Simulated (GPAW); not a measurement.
# TiB2 (P6/mmm) in GPAW: single point with PBE

Aim: the single point of TiB2 with PBE.

All numbers are computed with GPAW 26.7.0; they aren't measurements. Logs are shortened: lines on timing, memory, paths and dates and some standing lists are left out, and cuts for length are marked. The log counts tension as positive stress, the text compression.

**1. The crystal as given**

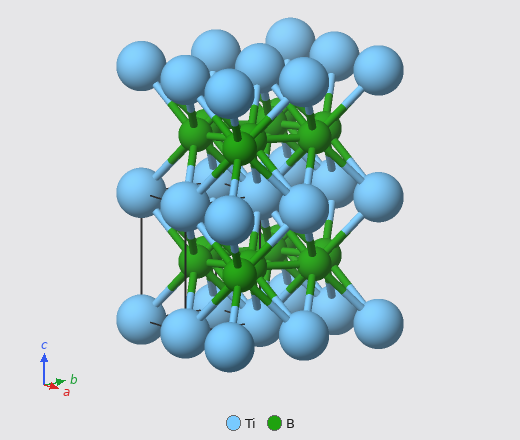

The structure, seen slightly off an axis (titanium blue, boron green).

**2. Single point, PBE**

Contents of run.py:

```python
from ase import Atoms
from ase.dft.bandgap import bandgap
from ase.io import write
from ase.units import GPa
from gpaw import GPAW, PW

atoms = Atoms(['Ti', 'B', 'B'],
              cell=[[3.0292, 0.0, 0.0],
                    [-1.5146, 2.6233641531, 0.0],
                    [0.0, 0.0, 3.2284]],
              scaled_positions=[[0.0, 0.0, 0.0],
                                [0.6666666667, 0.3333333333, 0.5],
                                [0.3333333333, 0.6666666667, 0.5]],
              pbc=True)

calc = GPAW(mode=PW(600),
            xc='PBE',
            kpts={'size': (8, 8, 7), 'gamma': True},
            occupations={'name': 'fermi-dirac', 'width': 0.05},
            nbands=20,
            maxiter=120,
            txt='gpaw.txt')
atoms.calc = calc
energy = atoms.get_potential_energy()
forces = atoms.get_forces()
stress = atoms.get_stress()
calc.write('gs.gpw')
write('result.traj', atoms)
print(f'Energy: {energy:.6f} eV')
print('Forces (eV/A):')
print(forces.round(4))
print('Stress (GPa):', (stress / GPa).round(3))
print('Fermi level:', round(calc.get_fermi_level(), 4), 'eV')
print(f'Gap: {bandgap(calc)[0]:.4f} eV, direct: {bandgap(calc, direct=True)[0]:.4f} eV')
```

Potentials or basis: GPAW PAW data sets (gpaw-data 1.2.1), pw.

Run with:

```bash
$ OMP_NUM_THREADS=1 python run.py
```

gpaw.txt:

```text
__  _  _
 | _ |_)|_||  |
 |__||  | ||/\| - 26.7.0

Input parameters:
  mode=PW(ecut=600.0),
  kpts=MonkhorstPack(size=(8, 8, 7), gamma=True),
  maxiter=120,
  nbands=20,
  occupations=Occupations(name='fermi-dirac', width=0.05),
  xc=XC(name='PBE')

Diagonalizing LCAO Hamiltonian
Converting LCAO to pw mode

         B  B

       Ti

Atoms  # Å, Bohr magnetons
|   | symbol |         x |        y |        z |    initial magnetic moments |
|---|--------|-----------|----------|----------|-----------------------------|
| 0 |     Ti |  0.000000 | 0.000000 | 0.000000 | ( 0.0000,  0.0000,  0.0000) |
| 1 |      B |  1.514600 | 0.874455 | 1.614200 | ( 0.0000,  0.0000,  0.0000) |
| 2 |      B | -0.000000 | 1.748909 | 1.614200 | ( 0.0000,  0.0000,  0.0000) |

Unit cell  # Å
| periodic |         x |        y |        z |  lengths |     angles |
|----------|-----------|----------|----------|----------|------------|
|      yes |  3.029200 | 0.000000 | 0.000000 | 3.029200 |  90.000000 |
|      yes | -1.514600 | 2.623364 | 0.000000 | 3.029200 |  90.000000 |
|      yes |  0.000000 | 0.000000 | 3.228400 | 3.228400 | 120.000000 |

Number of symmetries: 24
Symmetry operations  # r_c * U_cc + t_c -> r_c
|    | kind |            matrix            |
|----|------|------------------------------|
|  0 |  σ   |  1, 1, 0,  0,-1, 0,  0, 0, 1 |
|  1 |  C2  |  1, 1, 0,  0,-1, 0,  0, 0,-1 |
|  2 |  C6  |  1, 1, 0, -1, 0, 0,  0, 0, 1 |
|  3 |  S6  |  1, 1, 0, -1, 0, 0,  0, 0,-1 |
|  4 |  E   |  1, 0, 0,  0, 1, 0,  0, 0, 1 |
|  5 |  σ   |  1, 0, 0,  0, 1, 0,  0, 0,-1 |
|  6 |  σ   |  1, 0, 0, -1,-1, 0,  0, 0, 1 |
|  7 |  C2  |  1, 0, 0, -1,-1, 0,  0, 0,-1 |
|  8 |  σ   |  0, 1, 0,  1, 0, 0,  0, 0, 1 |
|  9 |  C2  |  0, 1, 0,  1, 0, 0,  0, 0,-1 |
| 10 |  C3  |  0, 1, 0, -1,-1, 0,  0, 0, 1 |
| 11 |  S3  |  0, 1, 0, -1,-1, 0,  0, 0,-1 |
| 12 |  C6  |  0,-1, 0,  1, 1, 0,  0, 0, 1 |
| 13 |  S6  |  0,-1, 0,  1, 1, 0,  0, 0,-1 |
| 14 |  σ   |  0,-1, 0, -1, 0, 0,  0, 0, 1 |
| 15 |  C2  |  0,-1, 0, -1, 0, 0,  0, 0,-1 |
| 16 |  σ   | -1, 0, 0,  1, 1, 0,  0, 0, 1 |
| 17 |  C2  | -1, 0, 0,  1, 1, 0,  0, 0,-1 |
| 18 |  C2  | -1, 0, 0,  0,-1, 0,  0, 0, 1 |
| 19 |  i   | -1, 0, 0,  0,-1, 0,  0, 0,-1 |
| 20 |  C3  | -1,-1, 0,  1, 0, 0,  0, 0, 1 |
| 21 |  S3  | -1,-1, 0,  1, 0, 0,  0, 0,-1 |
| 22 |  σ   | -1,-1, 0,  0, 1, 0,  0, 0, 1 |
| 23 |  C2  | -1,-1, 0,  0, 1, 0,  0, 0,-1 |

BZ-sampling:
  Number of BZ points: 448
  Number of IBZ points: 40

  Monkhorst-Pack size: [8, 8, 7]
  Monkhorst-Pack shift: [0.0625, 0.0625, 0.0]

K-points  # in reciprocal-cell coordinates
|     |                                coordinates |     weight |
|-----|--------------------------------------------|------------|
|   0 | (  0.00000000,   0.00000000,   0.00000000) | 0.00223214 |
|   1 | (  0.00000000,   0.00000000,   0.14285714) | 0.00446429 |
|   2 | (  0.00000000,   0.00000000,   0.28571429) | 0.00446429 |
|   3 | (  0.00000000,   0.00000000,   0.42857143) | 0.00446429 |
|   4 | (  0.12500000,   0.00000000,   0.00000000) | 0.01339286 |
|   5 | (  0.12500000,   0.00000000,   0.14285714) | 0.02678571 |
|   6 | (  0.12500000,   0.00000000,   0.28571429) | 0.02678571 |
|   7 | (  0.12500000,   0.00000000,   0.42857143) | 0.02678571 |
|   8 | (  0.25000000,  -0.12500000,   0.00000000) | 0.01339286 |
|   9 | (  0.25000000,  -0.12500000,   0.14285714) | 0.02678571 |
| ... |                                            |            |
|  39 | (  0.50000000,   0.50000000,   0.42857143) | 0.01339286 |

Plane wave coefficients: 869
Cutoff: 600.0 eV

Spin-components: 1 (collinear spins)
Bands:           20
Projectors:      16
Spin-degeneracy: 2
Datatype:        complex128

Parallelization:
  kpt:    1
  domain: 1
  band:   1

Density:
  Valence electrons: 18.0
  Components: 1
  Grid points: [18 18 20]
  Charge: 0.0  # |e|

Potential:
  Grid points: [18 18 20]

species:
  Ti:
    name:    Titanium
    Z:       22.0
    valence: 12
    core:    10
    charge:  0.0  # [|e|]
    compensation charges:
      type: gauss
      rc: 0.38  # [Å]
      lmax: 2
    cutoffs:
      filter: 2.23  # [Å]
      core: 1.02  # [Å]
    projectors
    | kind |    occ | energy [eV] | rcut [Å] |
    |------|--------|-------------|----------|
    |   3s |  2.000 |     -62.623 |    1.270 |
    |   4s |  2.000 |      -4.466 |    1.270 |
    |   3p |  6.000 |     -38.862 |    1.058 |
    |   4p |  0.000 |      -1.466 |    1.058 |
    |   3d |  2.000 |      -4.258 |    1.058 |
    |    d |        |      22.953 |    1.058 |

    Using partial waves for Ti as LCAO basis

  B:
    name:    Boron
    Z:       5.0
    valence: 3
    core:    2
    charge:  0.0  # [|e|]
    compensation charges:
      type: gauss
      rc: 0.20  # [Å]
      lmax: 2
    cutoffs:
      filter: 1.14  # [Å]
      core: 1.38  # [Å]
    projectors
    | kind |    occ | energy [eV] | rcut [Å] |
    |------|--------|-------------|----------|
    |   2s |  2.000 |      -9.443 |    0.635 |
    |   2p |  1.000 |      -3.606 |    0.635 |
    |    s |        |      17.768 |    0.635 |
    |    p |        |      23.605 |    0.635 |
    |    d |        |       0.000 |    0.635 |

    Using partial waves for B as LCAO basis

Reference energy: -24562.993416  # eV

eigensolver:
  PPCG
  Converge bands: occupied
  niter=2

density mixing:
  MSR1-Mixer
  Pratt-step length: 0.05
  Maximum mixing coefficient: 0.75
  Old densities: 10
  SVD Regularization: 0.005
  Good broyden scale: 1.0
  Trust region scale: 1.0
  Backstep threshold: 4.0
  History deletion threshold: 6.0
  Fourier metric: weight=20.0, sigma=0.015

occupation numbers:
  Fermi-Dirac:
    width: 0.0500  # eV

poisson solver:
  ecut: 4800.0  # eV

xc functional:
  name: PBE with 2 nearest neighbor stencil

convergence criteria:
- Maximum [total energy] change in last 3 cyles: 0.0005 eV / valence electron
- Maximum integral of absolute [dens]ity change: 0.0001 electrons / valence electron
- Maximum integral of absolute [eigenst]ate change: 4e-08 eV^2 / valence electron
maximum number of iterations: 120

SCF iterations
|iter     | |      energy | eigst |  dens |
|---------|-|-------------|-------|-------|
|iter:   1| |  -25.018339 | +0.15 |       |
|iter:   2| |  -24.455974 | -2.47 | -0.93 |
|iter:   3| |  -23.245279 | -1.29 | -1.00 |
|iter:   4| |  -23.230767 | -2.65 | -1.72 |
|iter:   5| |  -23.238338 | -3.22 | -1.99 |
|iter:   6| |  -23.238282c| -4.12 | -2.56 |
|iter:   7| |  -23.238277c| -5.42 | -3.16 |
|iter:   8| |  -23.238277c| -7.23 | -4.10c|
|iter:   9| |  -23.238278c| -8.59c| -4.73c|

Converged in 9 steps
Energy contributions relative to reference atoms: (reference = -24562.993416)

Energy contributions:
  Kinetic:          20.718606
  Coulomb:         -18.828241
  Zero:              0.042123
  External:          0.000000
  Xc:              -25.170472
  Entropy:          -0.000587
  Spinorbit:         0.000000
  ----------------------------
  Free energy:     -23.238571
  Extrapolated:    -23.238278

dipole moment: (-4.821335, -8.350797, -10.276772)  # |e|*Ang

Fermi level: 11.532
Eigenvalues  # (at kpt = [0.000, 0.000, 0.000])
| band index |      eig [eV] | occ [0-2] |
|------------|---------------|-----------|
|          0 |       -45.456 |     2.000 |
|          1 |       -21.826 |     2.000 |
|          2 |       -21.505 |     2.000 |
|          3 |       -21.505 |     2.000 |
|          4 |        -2.034 |     2.000 |
|          5 |         8.867 |     2.000 |
[... 9 lines left out ...]
|         15 |        18.390 |     0.000 |
|         16 |        20.591 |     0.000 |
|        ... |               |           |
|         19 |        35.445 |     0.000 |

No gap
No difference between direct/indirect transitions

Forces  # eV/Ang
|       x |        y |       z |
|---------|----------|---------|
| 0.00000 | -0.00000 | 0.00000 |  # Ti   0
| 0.00000 |  0.00000 | 0.00000 |  # B    1
| 0.00000 | -0.00000 | 0.00000 |  # B    2

Stress tensor  # eV/Ang^3
|         x |         y |        z |
|-----------|-----------|----------|
| -0.005150 | -0.000000 | 0.000000 |
| -0.000000 | -0.005150 | 0.000000 |
|  0.000000 |  0.000000 | 0.005216 |

# Writing to gs.gpw (mode='')
```

Wall time 12 s (1 thread of Arm Neoverse V2, shared host); peak memory 0.17 GiB.

What came out:

* Free energy: -23.2386 eV
* Pressure: 0.3 GPa
* Band gap on the k mesh: none (metal or under the smearing width)

Levels at points of the mesh, in eV from the Fermi level:
| k point | band 5 | band 6 | band 7 | band 8 | band 9 | band 10 | band 11 | band 12 | band 13 | band 14 |
| --- | --- | --- | --- | --- | --- | --- | --- | --- | --- | --- |
| (0.00, 0.00, 0.00) | -13.57 | -2.67 | -2.67 | -2.40 | -2.17 | 1.84 | 1.84 | 3.60 | 3.60 | 5.70 |
| (0.50, 0.50, 0.00) | -9.43 | -9.30 | -3.34 | -3.28 | -2.32 | 1.29 | 2.70 | 3.17 | 3.29 | 7.37 |

Caveat: the cutoff is short for stress and forces, so pressures can be off by a GPa or more.
